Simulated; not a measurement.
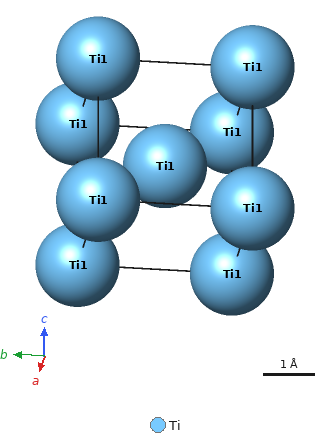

Figure 1. The input geometry (spheres-only view of the cell 2 times as large as that of the calculation, set on its symmetry axes, seen at an oblique angle; atoms are numbered from 1 in the order of the input). An atom can appear more than once, as a periodic image.

Ti: geometry relaxation

System: Ti (Im-3m, 1 atom in the cell).
Method: DFT r2SCAN, scalar-relativistic, plane waves, PAW, no spin polarisation.

The structure derives from an entry of the Crystallography Open Database. It belongs to a series of runs on one base structure; here: relaxed at 25 GPa. Figures and captions count atoms from 1; the log counts them from 0 in places.

The program's output:
```
Engine: dft, x86_64-unknown-linux-gnu
Pseudopotentials: kind: paw
Pseudopotential: Ti, paw, valence charge 12, recommended cutoff 500 eV (meta_gga), Ti.paw
Functional definition: r2SCAN
  parameter k0 = 0.174
  parameter k1 = 0.065
  parameter a1 = 4.9479
  exchange = r2scan_x(k0 = k0, k1 = k1, a1 = a1)
  correlation = r2scan_c
Crystal: 1 atoms, lattice volume = 14.476 Å³
Basis set: ecut = 500 eV, 369 PW (Γ), exchange–correlation on 80×80×80 points (64 copies of the dense FFT grid, shifted against one another)
Bands: 10, of which v1, the nominal top of the filled ones, is band 6 counted from 1 (5 counted from 0)
Symmetry: 48 space group operations
Space group: Im-3m (ITA 229), of the structure as read, at distance tolerance 2.4e-5 Å
k-points: 256 of 8000
Non-local potential: Ti, projectors of the file, l = 0: 3, l = 1: 2, l = 2: 3, l = 3: 1
PAW form: soft (Blöchl's): semilocal exchange-correlation on the pseudo side does not see the compensation charge
PAW frozen core: Ti, regenerated for the run's functional (the file was generated under x = pbe(κ = 0.804, μ = 0.2195149727645171), c = pbe(β = 0.06672455060314922))
PAW one-centre angular grid: Ti, 590 points (default); XC on 160 Gauss nodes
Initial density: superposition of atomic densities (neutral atoms: chi_scale 0, normalization atom), corrected by the library's trained network
Initial wavefunctions: pseudopotential atomic-orbital guess
Functional: x = r2scan, c = r2scan; τ floored in thin density (d = 2e-4 eV/Å³)
SCF iter   1: F=—  HF=-2504.001710 eV  |F-HF|=—  |Δ(HF+E_count)|=         —  Δρ=1.30e-2  dr2=1.78e-2  dr2_τ=1.58e-2  ethr=1.77e-3  ⟨swp⟩=4.7  Hψ=13954  notcnv=0
preconditioner: auto → none  [metal: Δε(μ)=0.002 eV  Ē_g=5.333 eV  σ=0.100 eV  W_gap=0.01  n_scr=0 (ndim 8)  ℏωp=19.5 eV  f_vac=0.000  D(μ)=1.61/eV (n_scr^D=18)]
SCF iter   2: F=—  HF=-2504.049162 eV  |F-HF|=—  |Δ(HF+E_count)|=   4.75e-2  Δρ=4.14e-3  dr2=1.04e-3  dr2_τ=3.99e-4  ethr=1.49e-4  ⟨swp⟩=2.7  Hψ=6997  notcnv=0  defer=31
SCF iter   3: F=—  HF=-2504.049660 eV  |F-HF|=—  |Δ(HF+E_count)|=   4.98e-4  Δρ=2.24e-3  dr2=2.46e-4  dr2_τ=5.58e-5  ethr=8.64e-6  ⟨swp⟩=2.2  Hψ=3333  notcnv=0  defer=31
SCF iter   4: F=—  HF=-2504.050101 eV  |F-HF|=—  |Δ(HF+E_count)|=   4.41e-4  Δρ=1.32e-4  dr2=1.13e-6  dr2_τ=4.48e-7  ethr=2.05e-6  ⟨swp⟩=2.1  Hψ=3828  notcnv=0  defer=31
SCF iter   5: F=—  HF=-2504.050106 eV  |F-HF|=—  |Δ(HF+E_count)|=   5.14e-6  Δρ=2.69e-5  dr2=4.57e-8  dr2_τ=4.24e-9  ethr=9.42e-9  ⟨swp⟩=2.4  Hψ=3997  notcnv=0  defer=31
SCF iter   6: F=-2504.050106 eV  HF=-2504.050106 eV  |F-HF|=1.55e-9  |Δ(HF+E_count)|=   1.03e-7  Δρ=4.85e-6  dr2=1.76e-9  dr2_τ=8.81e-11  ethr=3.81e-10  ⟨swp⟩=4.6  Hψ=11777  notcnv=0
SCF 1 converged in 6 iterations: F = -2504.050106 eV  dr2 = 1.76e-9
  greatest PAW one-centre occupation: 1.001 electrons in one spin orbital (limit 2), on the Ti atom at site 0 (counted from 0), in its partial waves of l = 1
relax step   1: F+E_penalty+E_count = -2504.05010588 eV  Δ(F+E_penalty+E_count) = +0.000e0 eV  max|allowed force component| = 0.000e0 eV/Å  Δτ_max = 0.0000 Å  P = +24.943 GPa  Ω = 14.476 Å³  (6 SCF iters, dr2 threshold 1.00e-7 eV, accepted)
Initial density: handed on by an earlier stage of this run
Initial wavefunctions: pseudopotential atomic-orbital guess (no wavefunctions were taken with the density)
iter 1 solved again at ethr=2.14e-9 eV; its pass at ethr=3.10e-3 eV (dr2=2.56e-7 eV) is discarded
SCF iter   1: F=—  HF=-2504.050106 eV  |F-HF|=—  |Δ(HF+E_count)|=         —  Δρ=4.85e-6  dr2=1.76e-9  dr2_τ=8.83e-11  ethr=2.14e-9  ⟨swp⟩=3.1  Hψ=20803  notcnv=0
preconditioner: auto → none  [metal: Δε(μ)=0.020 eV  Ē_g=5.233 eV  σ=0.100 eV  W_gap=0.11  n_scr=0 (ndim 8)  ℏωp=19.5 eV  f_vac=0.000  D(μ)=1.60/eV (n_scr^D=18)]
SCF iter   2: F=—  HF=-2504.050106 eV  |F-HF|=—  |Δ(HF+E_count)|=   1.65e-9  Δρ=2.16e-6  dr2=2.58e-10  dr2_τ=5.95e-11  ethr=1.46e-11  ⟨swp⟩=2.4  Hψ=3866  notcnv=0
SCF iter   3: F=—  HF=-2504.050106 eV  |F-HF|=—  |Δ(HF+E_count)|=  3.60e-10  Δρ=1.05e-6  dr2=6.11e-11  dr2_τ=8.55e-12  ethr=2.15e-12  ⟨swp⟩=2.2  Hψ=3403  notcnv=0
SCF iter   4: F=-2504.050106 eV  HF=-2504.050106 eV  |F-HF|=4.55e-13  |Δ(HF+E_count)|=  8.09e-11  Δρ=5.65e-8  dr2=3.18e-13  dr2_τ=2.44e-14  ethr=1.00e-12  ⟨swp⟩=5.0  Hψ=8685  notcnv=0
SCF 2 converged in 4 iterations: F = -2504.050106 eV  dr2 = 3.18e-13
relax step   2: F+E_penalty+E_count = -2504.05010588 eV  Δ(F+E_penalty+E_count) = -7.417e-10 eV  max|allowed force component| = 0.000e0 eV/Å  Δτ_max = 0.0000 Å  P = +24.942 GPa  Ω = 14.476 Å³  stress off target by 5.78e-2 GPa  SCF on the basis re-selected at this cell (its energy is not comparable with the rows above)  (4 SCF iters)
```

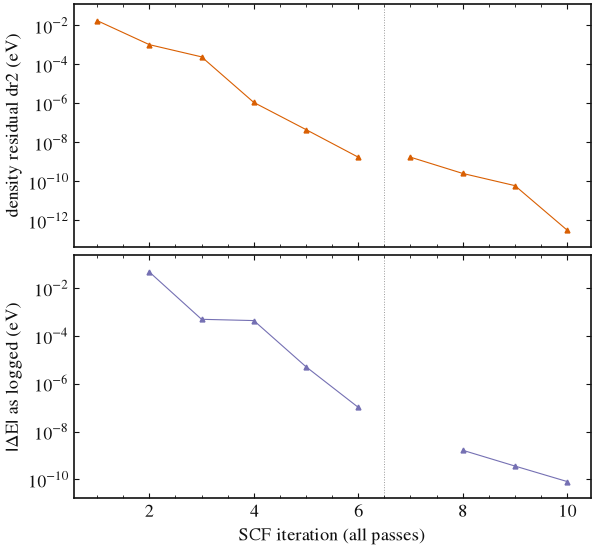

Figure 2. Convergence of the self-consistent field: density residual dr2 and size of the energy change against the SCF iteration. The dotted lines part the SCF passes of the relaxation: geometry steps, rejected trials and re-solves on a re-selected basis. The passes take 6 and 4 iterations.

```
basis re-selected at this cell: Δ(F+E_penalty+E_count) = -7.417e-10 eV, ΔP = -0.000 GPa vs the last step (what re-selecting the basis moved, of the pressure what is left beyond the Pulay correction that the steps carried, after the strain that the cell walked since its last selection, with what the two solves' SCF thresholds leave and, on support functions, any second-order correction that the steps lacked; it is no measure of the basis error at this ecutwfc). This SCF's stress stands 5.78e-2 GPa from its target on what of the cell is left free (relax.cell.stress_tol is 8.00e-2 GPa) and its largest allowed force component is 0.00e0 eV/Å (relax.f_tol is 8.00e-3 eV/Å): within both
SCF converged after 4 iterations
Free energy (F): -2504.050106 eV
Harris-Foulkes:  -2504.050106 eV  (|F-HF|=4.55e-13)
Internal energy: -2504.042109 eV  (E = F + TS)
E sigma→0 (E₀):  -2504.046107 eV
Entropy (-TS):   -0.007997 eV (-7.997 meV/atom)
Fermi energy:    16.213804 eV
--- Per-component energies (eV) ---
  E_band       = -130.268552
  E_kinetic    = 278.229150
  E_local      = -709.738900  (includes V_loc(G=0)·N_el)
  E_nonlocal   = 8.454133
  E_hartree    = 300.396038
  E_xc         = -94.343285
  E_vxc        = -135.071979  (∫ρ·V_xc dr)
  E_paw        = -1058.010622  (= ΣΔE_a)
  E_vpaw       = -182.272515  (= ΣTr[D̂ρ^β])
  E_aug_tail   = 0.000100  (compensation charges beyond the density's cutoff)
  E_vtau       = 9.339365  (kinetic-family band-sum trace: ∫τ·v_τ [+ j·A + Jᵃ·Aᵃ] dr)
  E_ewald      = -1228.775264
  E_core_change = -0.253457  (= ΣΔE_core)
  E_smearing   = -0.007997  (= −TS)
  E_closure    = 0.000000  (closes the sum)
  Σ components = -2504.050106   (vs F -2504.050106, Δ=0.00e0)
--- Forces (eV/Å), atoms counted from 1 ---
  atom   1  Ti    -0.00000000     0.00000000     0.00000000
  max |Σ_I F_I| component: 5.55e-32 eV/Å
--- Stress (GPa, compression-positive) ---
       24.942246       0.000000       0.000000
       -0.000000      24.942246      -0.000000
        0.000000       0.000000      24.942246
  P = ⅓ Tr σ = 24.9422 GPa (249.422 kbar)
--- Band table (eV; the first three rows and the last of 256) ---
  k-point 0: bands = ["-42.3419", "-16.8538", "-16.8538", "-16.8538", "9.5719", "17.5221", "17.5221", "17.5221", "19.7396", "19.7396"]
  k-point 1: bands = ["-42.3351", "-16.8859", "-16.8630", "-16.8541", "9.6789", "17.4670", "17.5061", "17.6034", "19.6705", "19.7422"]
  k-point 2: bands = ["-42.3155", "-16.9784", "-16.8896", "-16.8552", "9.9919", "17.3108", "17.4397", "17.8437", "19.5076", "19.7520"]
  k-point 255: bands = ["-41.8744", "-17.6626", "-17.6626", "-17.6626", "13.1995", "13.1995", "21.3234", "21.3234", "21.3234", "26.7422"]
--- Relaxed structure (1 steps of the walk, 1 accepted, 1 SCFs on fresh bases) ---
  F+E_penalty+E_count = -2504.05010588 eV   max|allowed force component| = 0.000e0 eV/Å   (the final SCF, on the basis selected at the relaxed cell)
  cell:  # Å, volume = 14.4756 Å³
    - [-1.5352947183, 1.5352947183, 1.5352947183]
    - [1.5352947183, -1.5352947183, 1.5352947183]
    - [1.5352947183, 1.5352947183, -1.5352947183]
  atoms:
    - { symbol: Ti, position: [0.0, 0.0, 0.0] }
```

Trajectory as extended XYZ (Å, eV, eV/Å), 2 frames, from step=1 to step=2:
```
1
Lattice="-1.5353 1.5353 1.5353 1.5353 -1.5353 1.5353 1.5353 1.5353 -1.5353" Properties=species:S:1:pos:R:3:forces:R:3 step=1 energy=-2504.05011 pressure_GPa=24.94
Ti    0.0000    0.0000    0.0000    0.0000   0.0000   0.0000
1
Lattice="-1.5353 1.5353 1.5353 1.5353 -1.5353 1.5353 1.5353 1.5353 -1.5353" Properties=species:S:1:pos:R:3:forces:R:3 step=2 energy=-2504.05011 pressure_GPa=24.94
Ti    0.0000    0.0000    0.0000    0.0000   0.0000   0.0000
```

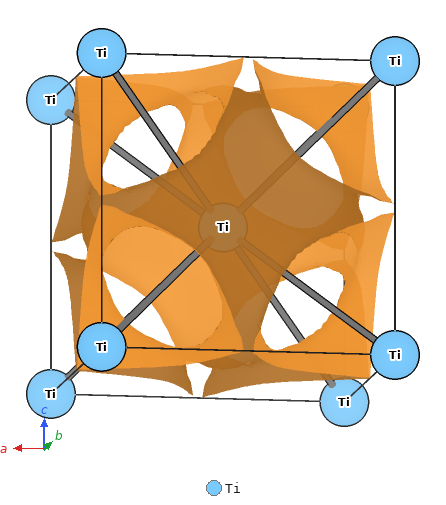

Figure 3. Isosurface of the ELF at 0.45 (orange), seen at an oblique angle. Only the valence region is drawn (cores and ρ < 0.01 e/Å³ removed). Sticks mark near contacts. The outline is the cell set on symmetry axes. Values along some short contacts: Ti–Ti (2.66 Å): the ELF is about 0.15 at the midpoint (no shared electron pair). The fields are those of the smooth PAW valence density.

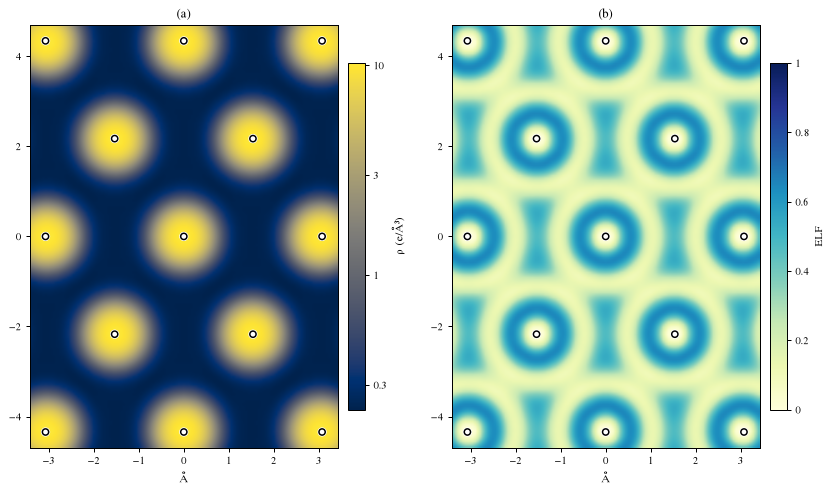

Figure 4. (a) valence pseudo-density; (b) ELF on the (101) plane of the conventional cell. Circles mark the nuclei in the plane (Ti). Ti–Ti (2.66 Å): the density is about 0.23 e/Å³ at the midpoint; the ELF is about 0.15 at the midpoint (no shared electron pair). Away from the nuclei the density in this plane falls to 0.23 e/Å³ at its lowest. The strong features right at Ti lie inside the PAW spheres (semicore, d or f shells) and say nothing about bonding.

This output came from the following input.

Input file:
```yaml
crystal:
  lattice:
    - [-1.5352947183, 1.5352947183, 1.5352947183]
    - [1.5352947183, -1.5352947183, 1.5352947183]
    - [1.5352947183, 1.5352947183, -1.5352947183]
  atoms:
    - { symbol: Ti, position: [0.0, 0.0, 0.0] }
basis:
  ecutwfc: 500
kpoints:
  mp_grid: { grid: [20, 20, 20] }
hamiltonian:
  xc: r2scan
scf:
  occupations: { method: gaussian, width: 0.1 }
output:
  forces: true
  stress: true
  eigenvalues: true
  write_density: true
  write_potential: true
  elf: true
  volumetric_format: npy
relax:
  adjacent_minimum: "off"
  f_tol: 0.008
  max_steps: 50
  cell: { stress_tol: 0.08, p_target: 25.0 }
```

Run as:
```bash
dft run input.yaml --threads 1 --pin off --max-ram 2560MiB --backend cpu --events-out ev --progress --plain --runs-dir out
```

Key numbers:

- outcome: converged
- space group (tolerance 0.01 Å): Im-3m (229)
- electrons treated: 12
- free energy: −2504.0501 eV
- Fermi energy: 16.214 eV
- gap on the k-point mesh: none (metallic)
- pressure: 24.94 GPa
- final volume: 14.48 Å³
- largest force (length of the vector) at the end: under 0.001 eV/Å
- final cell: a = 2.659 Å, b = 2.659 Å, c = 2.659 Å, α = 109.47°, β = 109.47°, γ = 109.47°
- hardware: 1 thread of AMD EPYC (Zen 3), 189 GiB of memory available, shared host
- wall time: 19 s
- peak memory: 0.41 GiB

The cell was relaxed to the target pressure of the input; what is minimised is then the enthalpy E + pV.
